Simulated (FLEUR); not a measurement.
**Energy of Ta2C along an even scaling of the cell**

System: Ta2C (3 atoms in the cell).
Method: Kohn-Sham DFT of a periodic cell, PBEsol, all-electron, no spin polarisation (FLEUR MaX-R8.1 (later development tree)).

The 7 runs differ only in the geometry, by an even scaling of the cell at fixed fractional positions. The structure derives from an entry of the Crystallography Open Database.

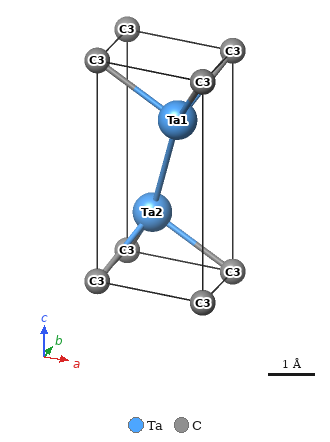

Figure 1. The structure of run 4 (ball-and-stick view of the cell of the calculation, seen slightly off an axis; atoms are numbered from 1 in the order of the input). An atom can appear more than once, as a periodic image.

## Input of run 4
```
<?xml version="1.0" encoding="UTF-8" standalone="no"?>
<fleurInput fleurInputVersion="0.39">
   <comment>
      Ta2C                                                                                                
   </comment>
   <calculationSetup>
      <cutoffs Kmax="5.07" Gmax="15.7" GmaxXC="15.7" numbands="0"/>
      <scfLoop itmax="60" minDistance="0.00001" maxIterBroyd="15" imix="Anderson" alpha="0.05" precondParam="0.0" spinf="2.0" sdNocoIR="T"/>
      <coreElectrons ctail="T" frcor="F" kcrel="0" coretail_lmax="0"/>
      <xcFunctional name="PBEs" relativisticCorrections="F"/>
      <magnetism jspins="1"/>
      <soc l_soc="F" theta="0.0" phi="0.0" spav="F"/>
      <expertModes spex="0" secvar="F"/>
      <geometryOptimization l_f="T" forcealpha="1.0" forcemix="BFGS" epsdisp="0.0005" epsforce="0.0002"/>
      <ldaU l_linMix="F" mixParam="0.05" spinf="1.0"/>
   </calculationSetup>
   <cell>
      <bzIntegration valenceElectrons="58.0" mode="hist" fermiSmearingEnergy="0.00183747">
         <kPointListSelection listName="default-1"/>
         <!-- k-points included here -->
         <xi:include xmlns:xi="http://www.w3.org/2001/XInclude" href="kpts.xml"> </xi:include>
      </bzIntegration>
      <!-- symmetry operations included here -->
      <xi:include xmlns:xi="http://www.w3.org/2001/XInclude" href="sym.xml"> </xi:include>
      <bulkLattice scale="1.0">
         <bravaisMatrix>
            <row-1>    5.8693003703951403     0.0000000000000000     0.0000000000000000</row-1>
            <row-2>   -2.9346501851975701     5.0829632231769839     0.0000000000000000</row-2>
            <row-3>    0.0000000000000000     0.0000000000000000     9.3473413027214391</row-3>
         </bravaisMatrix>
      </bulkLattice>
   </cell>
   <atomSpecies>
      <species name="Tantalum (Ta)" element="Ta" atomicNumber="73">
         <mtSphere radius="2.29" gridPoints="781" logIncrement="0.017"/>
         <atomicCutoffs lmax="9" lnonsphr="9"/>
         <electronConfig flipSpins="F">
            <coreConfig>(1s1/2) (2s1/2) (2p1/2) (2p3/2) (3s1/2) (3p1/2) (3p3/2) (4s1/2) (3d3/2) (3d5/2) (4p1/2) (4p3/2) (4d3/2) (4d5/2)</coreConfig>
            <valenceConfig>(5s1/2) (5p1/2) (5p3/2) (6s1/2) (4f5/2) (4f7/2) (5d3/2) (5d5/2)</valenceConfig>
            <stateOccupation state="(5d3/2)" spinUp="0.600000" spinDown="0.600000"/>
            <stateOccupation state="(5d5/2)" spinUp="0.900000" spinDown="0.900000"/>
         </electronConfig>
         <energyParameters s="6" p="6" d="5" f="4"/>
         <lo type="SCLO" l="0" n="5" eDeriv="0"/>
         <lo type="SCLO" l="1" n="5" eDeriv="0"/>
         <lo type="SCLO" l="2" n="5" eDeriv="2"/>
         <lo type="SCLO" l="3" n="4" eDeriv="2"/>
      </species>
      <species name="Carbon (C)" element="C" atomicNumber="6">
         <mtSphere radius="1.42" gridPoints="483" logIncrement="0.021"/>
         <atomicCutoffs lmax="8" lnonsphr="8"/>
         <electronConfig flipSpins="F">
            <coreConfig>(1s1/2)</coreConfig>
            <valenceConfig>(2s1/2) (2p1/2) (2p3/2)</valenceConfig>
            <stateOccupation state="(2p1/2)" spinUp="0.333333" spinDown="0.333333"/>
            <stateOccupation state="(2p3/2)" spinUp="0.666667" spinDown="0.666667"/>
         </electronConfig>
         <energyParameters s="2" p="2" d="3" f="4"/>
         <lo type="SCLO" l="0" n="2" eDeriv="2"/>
         <lo type="SCLO" l="1" n="2" eDeriv="2"/>
         <lo type="SCLO" l="2" n="3" eDeriv="2"/>
      </species>
   </atomSpecies>
   <atomGroups>
      <atomGroup species="Tantalum (Ta)">
         <relPos label="                   1">-1.000/3.000 1.000/3.000 -.2520100000</relPos>
         <relPos label="                   2">1.000/3.000 -1.000/3.000 .2520100000</relPos>
         <force calculate="T" relaxXYZ="TTT"/>
      </atomGroup>
      <atomGroup species="Carbon (C)">
         <relPos label="                   3">.0000000000 .0000000000 .0000000000</relPos>
         <force calculate="T" relaxXYZ="TTT"/>
      </atomGroup>
   </atomGroups>
   <output dos="F" band="F" slice="F">
      <checks vchk="F" cdinf="F"/>
      <bandDOS minEnergy="-.5*Htr" maxEnergy="0.5*Htr" sigma="0.015" storeEVData="T"/>
      <vacuumDOS vacdos="F" integ="F" star="F" nstars="0" locx1="0.0" locy1="0.0" locx2="0.0" locy2="0.0" nstm="0" tworkf="0.0"/>
      <unfoldingBand unfoldBand="F" supercellX="1" supercellY="1" supercellZ="1"/>
      <plotting iplot="0" polar="F">
         <plot TwoD="T" vec1="  1.0  0.0  0.0" vec2="  0.0  1.0  0.0" vec3="  0.0  0.0  1.0" zero="  0.0  0.0  0.0" file="plot"/>
      </plotting>
      <chargeDensitySlicing numkpt="0" minEigenval="0.0" maxEigenval="0.0" nnne="0" pallst="F"/>
      <specialOutput eonly="F"/>
      <moessbauerParams electricFieldGradient="T" isomerShift="T" coreHyperfine="T" valenceHyperfine="T"/>
      <magneticCircularDichroism mcd="F" energyLo="-10.0" energyUp="0.0"/>
   </output>
  <!-- We include the file relax.xml here to enable relaxations (see documentation) -->
  <xi:include xmlns:xi="http://www.w3.org/2001/XInclude" href="relax.xml"> <xi:fallback/> </xi:include>
</fleurInput>
```

Command:
```bash
inpgen -f crystal.txt -profile fastHighL; fleur_MPI
```

Run 3 has the same physical settings and fractional positions; its lattice vectors (Å) are:
```
   3.085054    0.000000    0.000000
  -1.542527    2.671735    0.000000
   0.000000    0.000000    4.913202
```

## Results, with one run withheld

```csv
run,volume per atom (Å³),"free energy per atom, from the lowest run given (meV)"
1,12.948,31.41
2,13.223,9.68
3,13.499,?
4,13.774,0.00
5,14.050,9.89
6,14.325,28.35
7,14.601,54.47
```

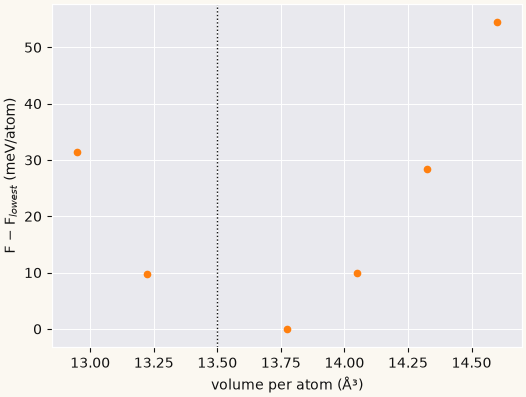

Figure 2. Free energy per atom of the runs given; the dotted line marks run 3.

Estimate the energy of run 3 from the others.

A cubic polynomial in V^(−2/3) (the Birch–Murnaghan form), fitted to the 6 runs given, misses them by at most 0.03 meV per atom. With x = V^(−2/3) − 0.17382 Å⁻², it reads F = 0.52107 − 2672.1 x + 8.948e+05 x² + 5.0167e+05 x³ (meV per atom). At run 3 it gives −0.43 meV per atom, and the run itself gives −0.39. The fit has its minimum at 13.623 Å³ per atom, where V d²F/dV² gives 288 GPa. Cell shape and fractional positions are held, so this is the stiffness under even scaling; the relaxed bulk modulus wasn't computed.

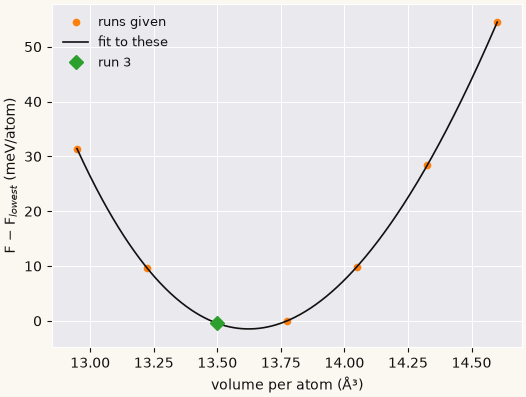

Figure 3. The fit and the withheld run.

## End of the output (run 3)
```
[...]

 Iteration:    11   Distance:       0.00638902 me/bohr^3
Nuclear radius smaller than smallest radial mesh point for atom type 2 -- skipping its core isomer shift
Nuclear radius smaller than smallest radial mesh point for atom type 2 -- skipping its isomer shift

 Iteration:    12   Distance:       0.00497455 me/bohr^3
Nuclear radius smaller than smallest radial mesh point for atom type 2 -- skipping its core isomer shift
Nuclear radius smaller than smallest radial mesh point for atom type 2 -- skipping its isomer shift

 Iteration:    13   Distance:       0.00048473 me/bohr^3
Nuclear radius smaller than smallest radial mesh point for atom type 2 -- skipping its core isomer shift
Nuclear radius smaller than smallest radial mesh point for atom type 2 -- skipping its isomer shift

 Iteration:    14   Distance:       0.00006752 me/bohr^3
Nuclear radius smaller than smallest radial mesh point for atom type 2 -- skipping its core isomer shift
Nuclear radius smaller than smallest radial mesh point for atom type 2 -- skipping its isomer shift

 Iteration:    15   Distance:       0.00004095 me/bohr^3
Nuclear radius smaller than smallest radial mesh point for atom type 2 -- skipping its core isomer shift
Nuclear radius smaller than smallest radial mesh point for atom type 2 -- skipping its isomer shift

 Iteration:    16   Distance:       0.00003779 me/bohr^3
Nuclear radius smaller than smallest radial mesh point for atom type 2 -- skipping its core isomer shift
Nuclear radius smaller than smallest radial mesh point for atom type 2 -- skipping its isomer shift

 Iteration:    17   Distance:       0.00001708 me/bohr^3
Nuclear radius smaller than smallest radial mesh point for atom type 2 -- skipping its core isomer shift
Nuclear radius smaller than smallest radial mesh point for atom type 2 -- skipping its isomer shift

 Iteration:    18   Distance:       0.00000356 me/bohr^3

 ********************************************************************
 Run finished successfully
 Stop message:
   all done
 ********************************************************************
```

Notes: Spin–orbit coupling is left out, which matters for Ta.

Wall time of the runs with 3 atoms in the input: PBEsol equation of state (6 runs), 3.4 to 4.3 min each; PBEsol single point, 5.9 min. They ran on one thread of Arm Neoverse V1. The times give a sense of scale, and aren't a controlled comparison. The hosts were shared with other jobs.
